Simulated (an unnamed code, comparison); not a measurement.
System: AgIn₅Se₈ (tetragonal P-42m), space group P-42m (No. 111).

How it was computed, with the unnamed code: density functional and related methods for the ideal system with static nuclei, beside a published experiment.

measurement temperature 293 K; method PBE; wave cutoff 420 eV; k mesh 6x6x4.

The measurement: single-crystal XRD; bulk crystal.

Predict the comparison of calculated and measured values of the bond length. The cases: Ag-Se2(n) no.4; In(m)-Se1(n) no.3; In(m)-Se2(n) no.2; In(d)-Se1(n) no.1.

The mean deviation, computed less measured, is 0.063 Å and the mean absolute deviation 0.075 Å. The largest miss is that of In(m)-Se1(n) no.3: 2.699 computed against 2.570 Å measured. The values, computed (measured): Ag-Se2(n) no.4 2.680 (2.580); In(m)-Se1(n) no.3 2.699 (2.570); In(m)-Se2(n) no.2 2.598 (2.620); In(d)-Se1(n) no.1 2.647 (2.600).

```tsv
value	computed bond length (Å)	measured
Ag-Se2(n) no.4	2.680	2.580
In(m)-Se1(n) no.3	2.699	2.570
In(m)-Se2(n) no.2	2.598	2.620
In(d)-Se1(n) no.1	2.647	2.600
```

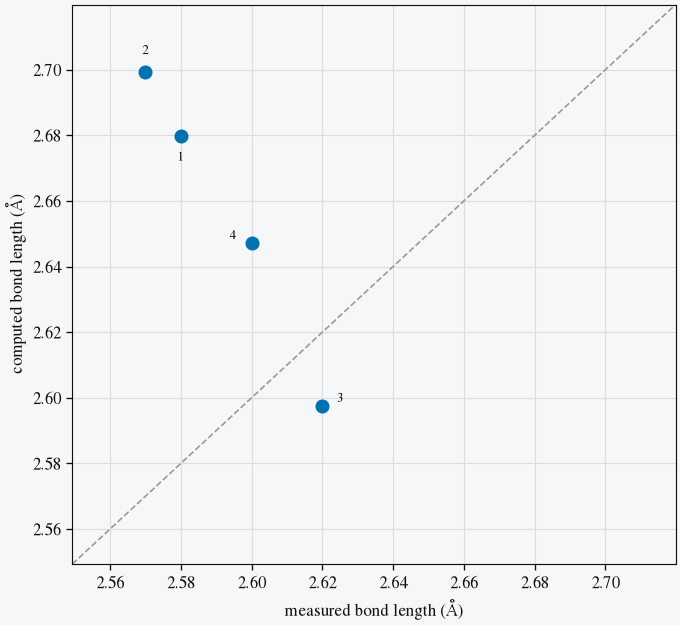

The dashed line marks perfect agreement. Points: 1 = Ag-Se2(n) no.4; 2 = In(m)-Se1(n) no.3; 3 = In(m)-Se2(n) no.2; 4 = In(d)-Se1(n) no.1.

Note: about the measurement of In(m)-Se1(n) no.3: U33 of Se2 was fixed to stabilize the structure refinement; same bond by connectivity; the Se labels are swapped, so the paper's Se2 (bonded to In2, not Ag) is Se1 in the model; about the measurement of In(d)-Se1(n) no.1: U33 of Se2 was fixed to stabilize the structure refinement; same bond: In2 is the single indium on site d, with four equal Se neighbours; the Se labels are swapped.

Run times: 7 of the runs behind this (unnamed code; inputs of 14 atoms) needed 6.4 s to 2.1 min of wall time each (median 70 s), on 8 threads of Intel Xeon Platinum 8581C (Emerald Rapids). Of these: PBE single point, 6.4 s; PBE cell relaxation (2 runs), 22 to 53 s each; PBE+D3(BJ) cell relaxation, 85 s. Launch command: `dft run input.yaml --threads 8 --pin off --max-ram 22528MiB --backend cpu --events-out ev --progress --plain --runs-dir out`. This isn't a like-for-like benchmark. The hosts were shared, and the unnamed code was a development build.
